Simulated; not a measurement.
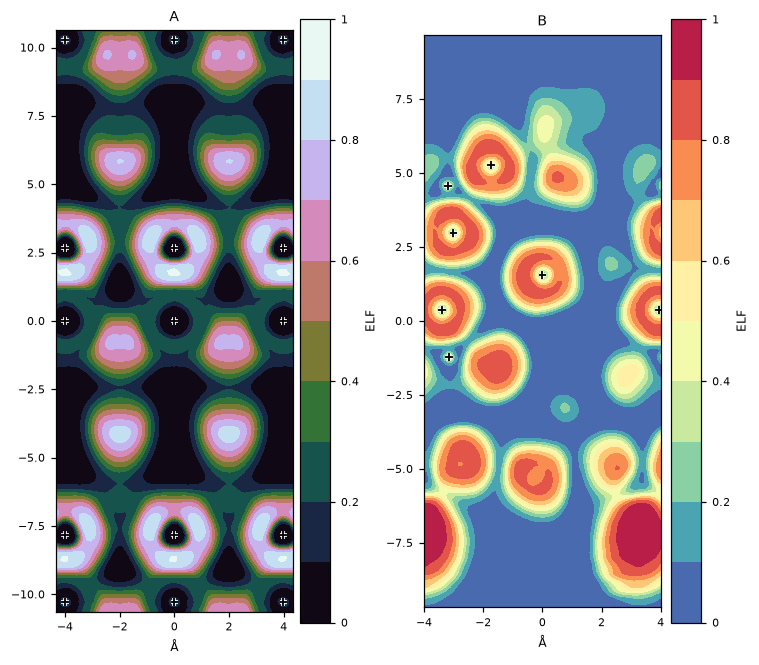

The ELF of 2 systems, each on a plane through atoms (crosses mark nuclei in the plane).

Method: DFT r2SCAN, scalar-relativistic, plane waves, PAW.

System 1: InGaP2, the (010) plane of the conventional cell. Space group R3m; a cell that goes back to a database of computed crystals (as listed there, or changed since), not necessarily the ambient phase; not relaxed (largest force 0.4 eV/Å).

System 2: Si6O11 (slab), the (11̄0) plane of the calculation cell, a cut from vacuum to vacuum. Not relaxed (largest force 1.0 eV/Å).

### Which map belongs to which system?

Panel A is system 1, InGaP2: the plane holds In, Ga and P. Ga–P (2.45 Å): the ELF peaks at about 0.90 between the atoms (localised, covalent bonding). Panel B is system 2, Si6O11: the plane holds Si and O. Si–O (1.62 Å): the ELF peaks at about 0.85 between the atoms.

Timing: of two timed runs behind this (r2SCAN single point; inputs of 4 to 34 atoms), the shorter needed 2.3 min of wall time and the longer 2.9 min, on 1 to 4 threads of Arm Neoverse V1 or Arm Neoverse V2. The hosts were shared with other jobs. The program was a development build.
